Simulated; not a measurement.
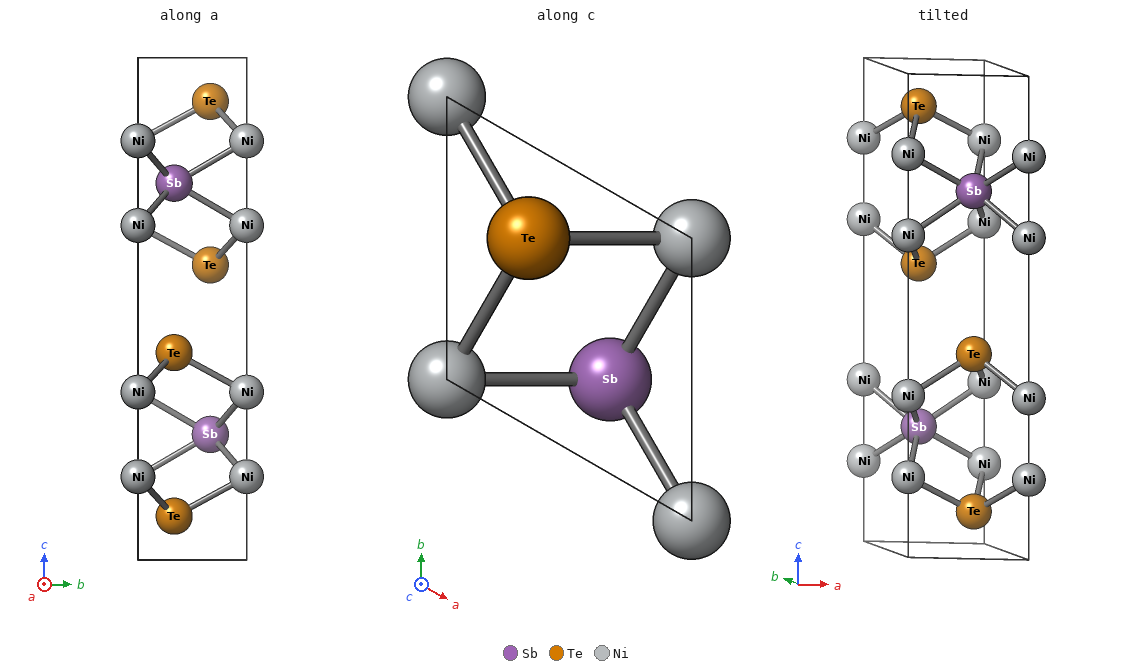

Figure: ball-and-stick view along the a axis, along the c axis and slightly off an axis. Lines trace the edges of the conventional unit cell.

Size of the cell: a = 3.907 Å, b = 3.907 Å, c = 15.649 Å, α = 90.00°, β = 90.00°, γ = 120.00°.

Bonding distances used: Ni–Sb up to 3.29 Å, Ni–Te up to 3.24 Å (cut-off distances).

Q: What composition does the cell have?

A: Ni2SbTe2. The cell holds 4 Ni, 2 Sb, 4 Te, counting shared atoms by their share.

Q: Identify the space group.

A: P6_3/mmc (No. 194), with Sb on 2c, Te on 4f and Ni on 4e.

Q: What are the neighbours of Te?

A: Three Ni in a trigonal pyramidal arrangement at about 2.6 Å.

Q: How far does the bonding extend?

A: The bonds build Ni2SbTe2 layers parallel to (001).

The structure is a structure as deposited in the Crystallography Open Database, scaled to 100.3 % of the listed volume; no relaxation was done. An electronic-structure calculation with the program was run on it.

Run time: the run behind this (10 atoms in its input) took 1.8 min of wall time on 2 threads (processor not recorded). The program was a development build.
